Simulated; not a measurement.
## Energy of Si along a shift of atoms along one path

System: Si (8 atoms in the cell).
Method: DFT PBE, scalar-relativistic, plane waves, PAW, no spin polarisation.

The 5 runs differ only in the geometry, by a shift of atoms along one path in a fixed cell. The shift s is measured from run 3: Si1 moves along the Cartesian direction (0.00, 1.00, 0.00). The structure derives from a Materials Project entry.

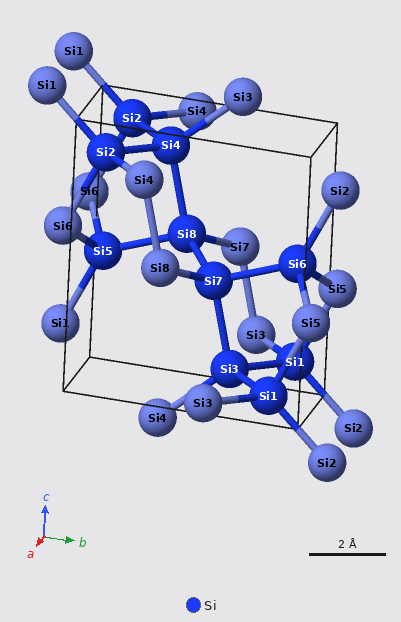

Figure 1. The structure of run 3 (ball-and-stick view of the reduced cell, seen slightly off an axis; neighbours outside the cell are drawn fainter; atoms are numbered from 1 in the order of the input).

## Input of run 3
```yaml
crystal:
  lattice:
    - [6.9566440635, -1.9335216858, -0.0049619774]
    - [6.9566440635, 1.9335216858, -0.0049619774]
    - [-0.7559566346, 0.0, 6.3198892699]
  atoms:
    - { symbol: Si, position: [0.0711784064, 0.0401469468, 0.8741223998] }
    - { symbol: Si, position: [0.9443373234, 0.9443373234, 0.1258776002] }
    - { symbol: Si, position: [0.5592316403, 0.5592316403, 0.6536355466] }
    - { symbol: Si, position: [0.4407683597, 0.4407683597, 0.3463644534] }
    - { symbol: Si, position: [0.2128941927, 0.2128941927, 0.0570665815] }
    - { symbol: Si, position: [0.7871058073, 0.7871058073, 0.9429334185] }
    - { symbol: Si, position: [0.7270271396, 0.7270271396, 0.5856010939] }
    - { symbol: Si, position: [0.2729728604, 0.2729728604, 0.4143989061] }
basis:
  ecutwfc: 420
kpoints:
  mp_grid: { grid: [10, 10, 6] }
hamiltonian:
  xc: pbe
scf:
  occupations: { method: gaussian, width: 0.03 }
output:
  forces: true
  stress: true
  eigenvalues: true
```

Command:
```bash
dft run input.yaml --threads 2 --pin off --max-ram 5120MiB --backend cpu --events-out ev --progress --plain --runs-dir out
```

Lattice vectors (Å) and fractional positions of run 3:
```
   6.956644   -1.933522   -0.004962
   6.956644    1.933522   -0.004962
  -0.755957    0.000000    6.319889
Si  0.071178  0.040147  0.874122
Si  0.944337  0.944337  0.125878
Si  0.559232  0.559232  0.653636
Si  0.440768  0.440768  0.346364
Si  0.212894  0.212894  0.057067
Si  0.787106  0.787106  0.942933
Si  0.727027  0.727027  0.585601
Si  0.272973  0.272973  0.414399
```

Run 4 differs from it as follows:
```diff
-    - { symbol: Si, position: [0.0711784064, 0.0401469468, 0.8741223998] }
+    - { symbol: Si, position: [-0.0064002425, 0.1177255957, 0.8741223998] }
```

## Results, with one run withheld

| run | shift s of Si1 (Å) | free energy per atom, from the lowest run given (meV) | pressure (GPa) | gap on the mesh (eV) | force along the path (eV/Å) |
| --- | --- | --- | --- | --- | --- |
| 1 | −0.2400 | 59.98 | 0.70 | 0.22 | 3.388 |
| 2 | −0.1200 | 19.76 | 0.25 | 0.27 | 1.988 |
| 3 | 0.0000 | 0.00 | 0.03 | 0.28 | 0.655 |
| 4 | 0.3000 | ? | ? | ? | ? |
| 5 | 0.3300 | 47.95 | 0.56 | 0.23 | −3.030 |

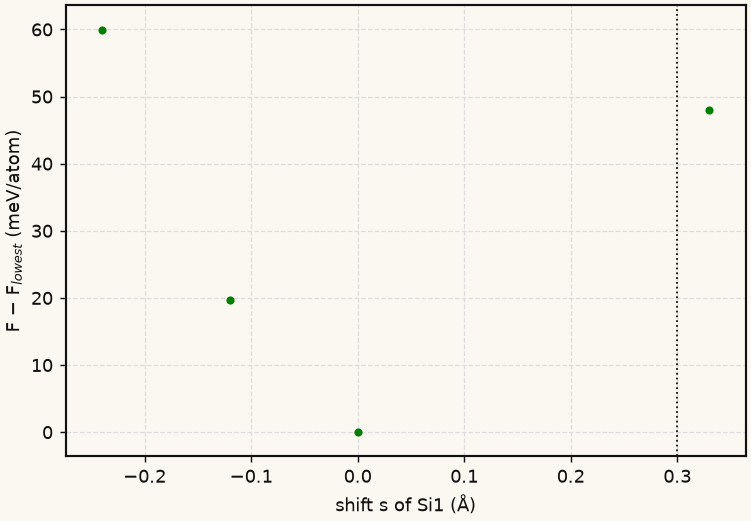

Figure 2. Free energy per atom of the runs given; the dotted line marks run 4.

Fit the runs given and predict run 4.

A quadratic polynomial in the coordinate, fitted to the 4 runs given, misses them by at most 0.15 meV per atom. With x = s + 0.0075, it reads F = 0.56215 − 93.881 x + 694.29 x² (meV per atom). At run 4 it gives 37.34 meV per atom, and the run itself gives 37.25. The slope of the fit gives a force −dF/ds of −2.665 eV/Å along the path (summed over the atoms that move), and the printed forces give −2.678 eV/Å. The fit has its minimum at s = 0.0601 Å. The gap on the mesh lies between 0.22 eV (run 1) and 0.28 eV (run 3); run 4 has 0.25 eV. These are gaps of this functional on this mesh, which can miss the band edges; they aren't the measured gap.

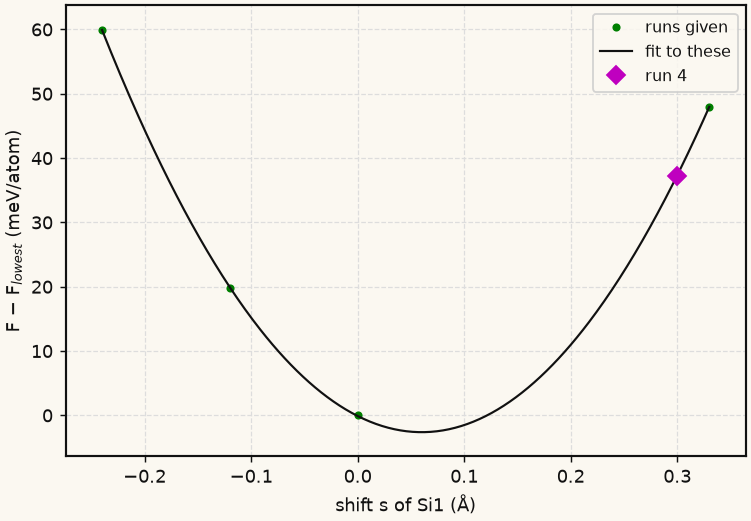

Figure 3. The fit and the withheld run.

## Output, shortened to warnings, some set-up lines, iterations and results (run 4)
```
Basis set: ecut = 420 eV, 3327 PW (Γ), exchange–correlation on 100×100×90 points (8 copies of the dense FFT grid, shifted against one another)
Symmetry: 1 space group operations
k-points: 304 of 600 (time reversal used)
Initial density: superposition of atomic densities (neutral atoms: chi_scale 0, normalization atom), corrected by the library's trained network
[...]
SCF iter   1: F=—  HF=-5085.611455 eV  |F-HF|=—  |Δ(HF+E_count)|=         —  Δρ=1.78e-3  dr2=8.84e-3  ethr=1.77e-3  ⟨swp⟩=7.5  Hψ=44691  notcnv=0  defer=47
SCF iter   2: F=—  HF=-5085.611751 eV  |F-HF|=—  |Δ(HF+E_count)|=   2.96e-4  Δρ=9.36e-4  dr2=2.26e-3  ethr=2.76e-5  ⟨swp⟩=2.2  Hψ=14579  notcnv=0  defer=426
SCF iter   3: F=—  HF=-5085.611788 eV  |F-HF|=—  |Δ(HF+E_count)|=   3.68e-5  Δρ=1.58e-4  dr2=5.91e-5  ethr=7.06e-6  ⟨swp⟩=2.3  Hψ=10275  notcnv=0  defer=171
SCF iter   4: F=—  HF=-5085.611826 eV  |F-HF|=—  |Δ(HF+E_count)|=   3.81e-5  Δρ=4.58e-5  dr2=5.30e-6  ethr=1.85e-7  ⟨swp⟩=2.2  Hψ=11029  notcnv=0  defer=171
SCF iter   5: F=—  HF=-5085.611834 eV  |F-HF|=—  |Δ(HF+E_count)|=   8.41e-6  Δρ=1.15e-5  dr2=4.77e-7  ethr=1.66e-8  ⟨swp⟩=2.0  Hψ=11206  notcnv=0  defer=171
SCF iter   6: F=-5085.611835 eV  HF=-5085.611835 eV  |F-HF|=2.78e-8  |Δ(HF+E_count)|=   6.59e-7  Δρ=3.64e-6  dr2=5.16e-8  ethr=3.13e-10  ⟨swp⟩=9.6  Hψ=36535  notcnv=0
SCF 1 converged in 6 iterations: F = -5085.611835 eV  dr2 = 5.16e-8
SCF converged after 6 iterations
Free energy (F): -5085.611835 eV
Harris-Foulkes:  -5085.611835 eV  (|F-HF|=2.78e-8)
Internal energy: -5085.611835 eV  (E = F + TS)
E sigma→0 (E₀):  -5085.611835 eV
Fermi energy:    5.952515 eV
--- Per-component energies (eV) ---
  E_band       = 19.866818
  E_kinetic    = 320.566428
  E_local      = -289.813310  (includes V_loc(G=0)·N_el)
  E_nonlocal   = 207.213830
  E_hartree    = 86.930729
  E_xc         = -440.366327
  E_vxc        = -372.398463  (∫ρ·V_xc dr)
  E_paw        = -4101.987386  (= ΣΔE_a)
  E_vpaw       = -19.560756  (= ΣTr[D̂ρ^β])
  E_aug_tail   = 0.000050  (compensation charges beyond the density's cutoff)
  E_ewald      = -868.155849
  E_smearing   = -0.000000  (= −TS)
  E_closure    = -0.000000  (closes the sum)
  Σ components = -5085.611835   (vs F -5085.611835, Δ=0.00e0)
--- Forces (eV/Å), atoms counted from 1 ---
  atom   1  Si    -0.08397619    -2.67762753     0.84839319
  atom   2  Si     0.04904296     0.25891879    -0.07610893
  atom   3  Si     0.11946703     2.36320487    -0.75167087
  atom   4  Si    -0.00146577    -0.10843563     0.01958581
  atom   5  Si    -0.08132741     0.14974688    -0.05484159
  atom   6  Si     0.00229047    -0.03312003     0.00379956
  atom   7  Si     0.00070326    -0.04295675     0.01289335
  atom   8  Si    -0.00473567     0.09026497    -0.00205945
  max |Σ_I F_I| component: 8.94e-6 eV/Å
--- Stress (GPa, compression-positive) ---
       -0.220025       0.394993      -0.155229
        0.394993       0.776599      -2.061287
       -0.155229      -2.061287       0.767296
  P = ⅓ Tr σ = 0.4413 GPa (4.413 kbar)
```

Time and hardware: 5 timed runs behind this (PBE single point; inputs of 8 atoms) needed 52 to 67 s of wall time each (median 60 s), on 2 threads of Intel Xeon at 2.7 GHz. The hosts were shared, so the times are rough. The program was a development build.
